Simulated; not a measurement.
This input was run:

```yaml
crystal:
  lattice:
    - [4.08780657, 0.0, 0.0]
    - [0.0, 4.08780657, 0.0]
    - [0.0, 0.0, 4.08780657]
  atoms:
    - { symbol: Sc, position: [0.0, 0.0, 0.0] }
    - { symbol: Al, position: [0.5, 0.5, 0.0] }
    - { symbol: Al, position: [0.0, 0.5, 0.5] }
    - { symbol: Al, position: [0.5, 0.0, 0.5] }
hamiltonian:
  xc: r2scan
  pseudopotentials: { kind: paw }
kpoints:
  mp_grid: { grid: [7, 7, 7] }
  band_path:
    path:
      - [[0.0, 0.0, 0.0], [0.0, 0.5, 0.0], [0.5, 0.5, 0.0], [0.0, 0.0, 0.0], [0.5, 0.5, 0.5], [0.0, 0.5, 0.0]]
      - [[0.5, 0.5, 0.0], [0.5, 0.5, 0.5]]
    npoints: 14
scf:
  occupations: { method: fermi_dirac, width: 0.05 }
  n_extra_bands: 10
output:
  forces: true
  stress: true
  eigenvalues: true
  fatbands: false
```

System: ScAl3, space group Pm-3m (No. 221), 4 atoms in the cell.

Level of theory: r2SCAN, built-in PAW, no spin polarisation, no spin-orbit coupling, 7×7×7 k mesh, 500 eV cutoff, Fermi-Dirac smearing of 0.05 eV.

What does the calculation give for the electronic structure? The path is Γ–X–M–Γ–R–X|M–R.

A metal: 2 bands cross the Fermi level along this path. Bands cross the Fermi level on every line of the path. At X the nearest levels lie 1.49 eV below and 1.08 eV above the Fermi level.

The PAW data sets were made with another functional. The cell is a database's computed one.

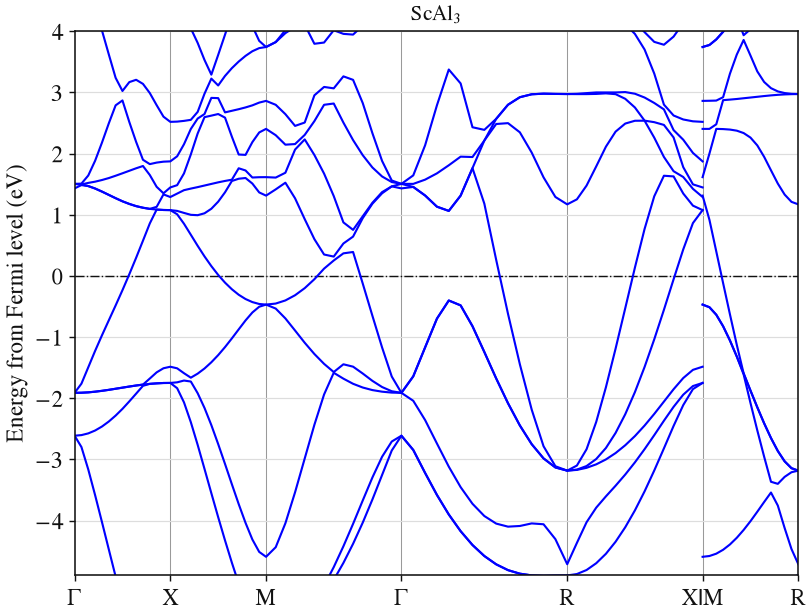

Band structure. Energies are counted from the Fermi level.

Timing: a run of the r2SCAN band structure behind this (4 atoms in its input) took 5 s of wall time on 2 threads of Arm Neoverse V1, with a peak memory of 0.44 GiB. Launch command: `dft run input.yaml --threads 2 --pin off --max-ram 5632MiB --backend cpu --events-out ev --progress --plain --runs-dir out`. The host was shared, and the program was a development build.
